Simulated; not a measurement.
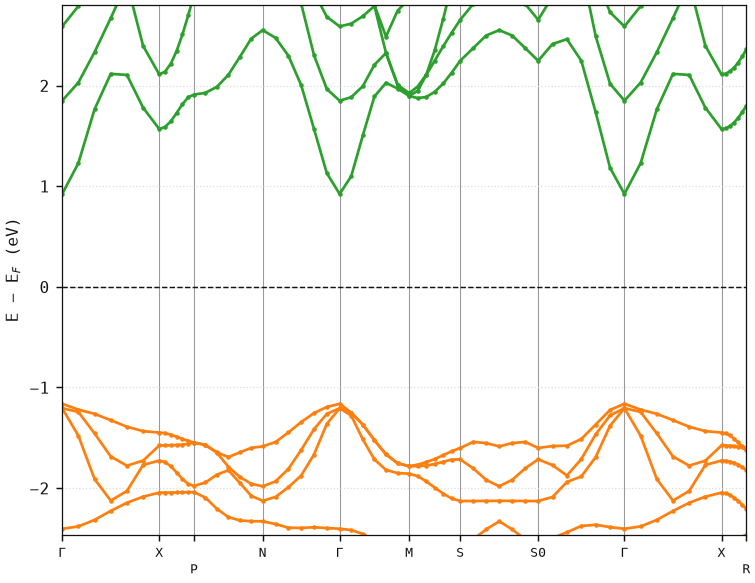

Band structure. Energies are counted from the Fermi level. The path runs straight from each named point to the next. The path has few k points, so lines between them are rough.

Which of these calculations gave it?
A. K₂NaInF₆, space group Fm-3m, 10 atoms in the cell, a structure borrowed from another compound; PBE
B. BaTiO₃, space group Pm-3m (No. 221), 10 atoms in the cell, a database entry, rescaled; r2SCAN+U
C. Zn₂GaCuS₄, space group I-42m (No. 121), 8 atoms in the cell, a database entry, rescaled; r2SCAN+U

Answer. C. The bands leave a gap. The gap along this path is 2.08 eV and direct: both edges lie at Γ. The top valence level at Γ is a single band, not degenerate (spin aside). The next level lies only 0.04 eV lower. The top valence band spans 0.6 eV and the lowest conduction band 1.6 eV. A body-centred tetragonal lattice: the path Γ–X–P–N–Γ–M–S–S0–Γ–X–R runs through the special points of its Brillouin zone.

Method: DFT with r2SCAN, PAW plane waves, Ueff = 1.35 eV on Cu d, spin-polarised, 5×5×5 k mesh.

The atoms aren't at rest in this cell (largest force 0.5 eV/Å), so the relaxed material can differ. The run started without moments.

Run times: 3 timed runs behind this (inputs of 8 to 10 atoms) took 1.9 to 3.7 min of wall time each, on one thread (processor not recorded). The program was a development build.
